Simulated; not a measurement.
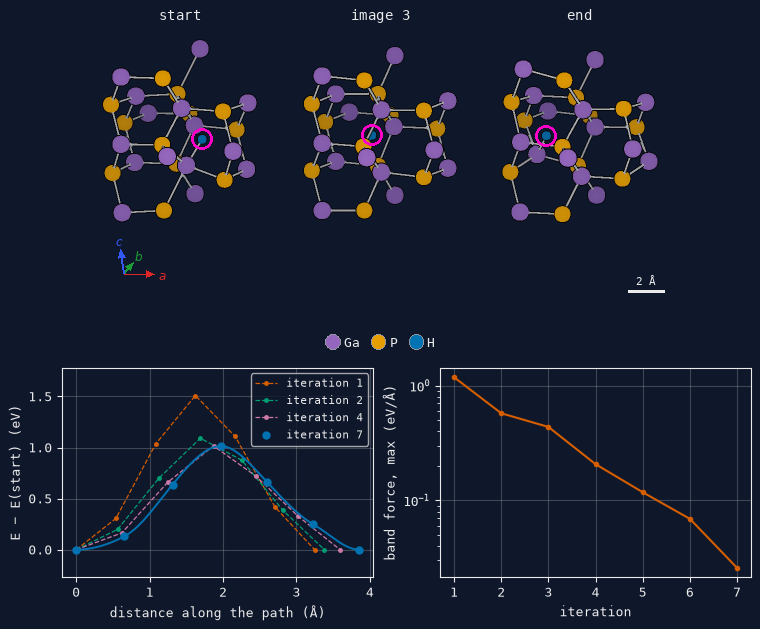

A nudged-elastic-band calculation for a defect cell of composition Ga₆P₆H (cell charge −1) (13 atoms in the cell). Images are numbered from 0 (start) to 6 (end). The plot follows the band through its iterations. The picture is a ball-and-stick view of the atoms within 5.2 Å of the middle of the path, seen slightly off an axis. The moving atom is ringed, with any periodic copies. Bonds to atoms that aren't drawn are left out.

Level of theory: DFT PBE, scalar-relativistic, plane waves, PAW.

Input file:
```yaml
crystal:
  lattice:
    - [0.0, 0.0, 6.3938254072]
    - [-5.8216462008, -3.3611290012, 0.0]
    - [5.8216462008, -3.3611290012, 0.0]
  atoms:
    - { symbol: Ga, position: [0.5139882964, 0.3245863368, 0.3245825769] }
    - { symbol: Ga, position: [0.5016573377, 0.9993748104, 0.66573705] }
    - { symbol: Ga, position: [0.5016594977, 0.665742158, -0.0006276457] }
    - { symbol: Ga, position: [0.9974793475, 0.3338978811, 0.0182807804] }
    - { symbol: Ga, position: [0.9974775192, 0.0182870173, 0.3339017569] }
    - { symbol: Ga, position: [1.0343017454, 0.7613119834, 0.7613165056] }
    - { symbol: P, position: [0.8816108255, 0.3648980024, 0.3648942233] }
    - { symbol: P, position: [0.8709329714, 1.0211710937, 0.671851625] }
    - { symbol: P, position: [0.870934663, 0.6718541517, 0.0211771487] }
    - { symbol: P, position: [0.3723426529, 0.3327687856, -0.0007480047] }
    - { symbol: P, position: [0.3723426623, -0.000743884, 0.3327649097] }
    - { symbol: P, position: [0.387497691, 0.6578780626, 0.6578759615] }
    - { symbol: H, position: [0.1467788384, -0.0089505792, -0.0089498965] }
total_charge: -1
basis:
  ecutwfc: 420
  xc_grid: 2
kpoints:
  mp_grid: { grid: [2, 3, 3], shift: [0.5, 0.0, 0.0] }
hamiltonian:
  xc: pbe
scf:
  occupations: { method: gaussian, width: 0.02 }
output:
  forces: true
neb:
  images: 5
  f_tol: 0.05
  max_iterations: 70
  order_check: false
  final_atoms:
    - { symbol: Ga, position: [0.4974793475, 0.3156171006, 0.3338978811] }
    - { symbol: Ga, position: [0.5343017454, 0.9999954778, 0.7613119834] }
    - { symbol: Ga, position: [0.4974775192, 0.6843852603, 0.0182870173] }
    - { symbol: Ga, position: [1.0016573377, 0.3336377604, -0.0006251896] }
    - { symbol: Ga, position: [1.0139882964, 3.7599e-06, 0.3245863368] }
    - { symbol: Ga, position: [1.0016594977, 0.6663698037, 0.665742158] }
    - { symbol: P, position: [0.8723426529, 0.3335167903, 0.3327687856] }
    - { symbol: P, position: [0.887497691, 1.0000021011, 0.6578780626] }
    - { symbol: P, position: [0.8723426623, 0.6664912063, -0.000743884] }
    - { symbol: P, position: [0.3709329714, 0.3493194688, 0.0211710937] }
    - { symbol: P, position: [0.3816108255, 3.7791e-06, 0.3648980024] }
    - { symbol: P, position: [0.370934663, 0.650677003, 0.6718541517] }
    - { symbol: H, position: [-0.3532211616, -6.828e-07, -0.0089505792] }
```

Run as
```bash
dft run input.yaml --threads 4 --pin off --max-ram 10240MiB --backend cpu --events-out ev --progress --plain --runs-dir out
```

Did the band converge, and can the barrier be trusted?

The run is converged, with reservations. The band converged in 7 iterations. The largest component of the band force went from 1.2 to 0.026 eV/Å. The climbing image converged on the top of the path. Its curvatures weren't checked. The first iteration put the highest image at 1.51 eV. The barrier is about 1.01 eV in both directions, with image 3 at the top; the ends have the same energy.

Limits of the set-up: the periodic images lie only 6.4 Å apart, so the values are limited by the cell's size; the cell is charged, on a uniform background, and energies carry no finite-size correction.

Cost: the PBE path search behind this (13 atoms in its input) took 4 min on 4 threads of Arm Neoverse V1, with a peak memory of 1.3 GiB. The host was shared with other jobs. The program was a development build.
